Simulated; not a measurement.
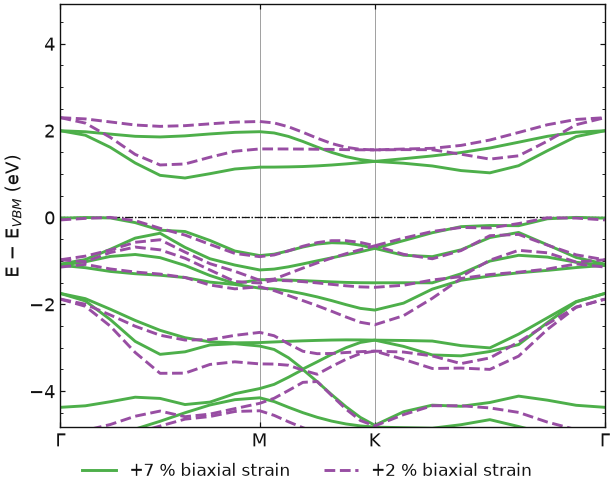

Band structures of NiO₂ (slab), 3 atoms in the cell, in two conditions, on a common k axis. Each is counted from its own valence-band top. Computed with an electronic-structure code: DFT PBE+D3(BJ), scalar-relativistic, plane waves, PAW, no spin polarisation.

Q: What does the change do to the gap?

A: With +7 % biaxial strain the gap along the path is 0.91 eV, indirect; with +2 % biaxial strain the gap along the path is 1.21 eV, indirect. The change is 0.30 eV from the first to the second.

Of two timed runs behind this (PBE+D3(BJ) relaxation), the shorter took 8.5 s of wall time and the longer 9.2 s, on 2 threads of Intel Xeon 6975P-C (Granite Rapids). Shared hosts; development build.
